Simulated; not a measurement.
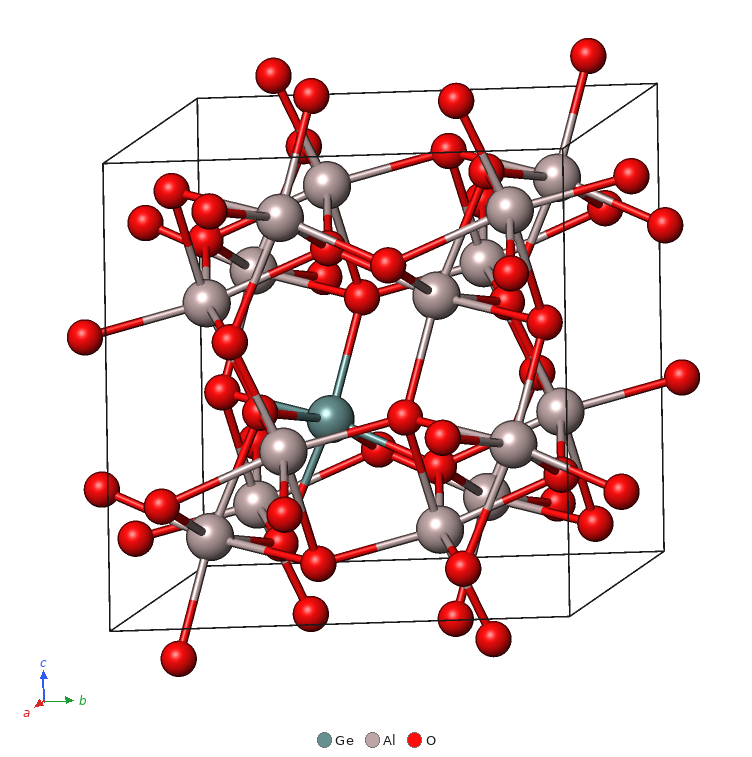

This ball-and-stick model is shown slightly off an axis. Thin lines show the simulation cell, with boundary atoms drawn in all their periodic places. Some neighbours outside the box are added.

Caption:

The material is Al$_{15}$GeO$_{24}$. The atoms follow space group R3 (No. 146); the Bravais lattice is rhombohedral (trigonal R). With Z = 1, the cell contains 15 Al, 1 Ge, 24 O. Ge is linked to six O in a distorted octahedral arrangement. Al is linked to six O in a distorted octahedral arrangement. Not all metal-metal contacts are counted. Counting contacts within bonding distance, the coordination numbers are O 4. Not all metal-metal contacts are counted. The bonds build a three-dimensional framework.

Its origin is a structure as deposited in the Crystallography Open Database, repeated into a supercell with a point defect put in. Earlier steps of the study may have refined or changed the cell and positions. A calculation with the program used it as input.

At this level of theory the cell isn't at rest (compressed, at 14 GPa and force components up to 2.7 eV/Å), so its distances can differ from those at equilibrium, the more so the softer the solid.

Cost: the run behind this (40 atoms in its input) took 3.3 min (wall time) on one thread of Arm Neoverse V1, with a peak memory of 0.94 GiB. Command: `dft run input.yaml --threads 1 --pin off --max-ram 3072MiB --backend cpu --events-out ev --progress --plain --runs-dir out`. The host was shared with other jobs. The program was a development build.
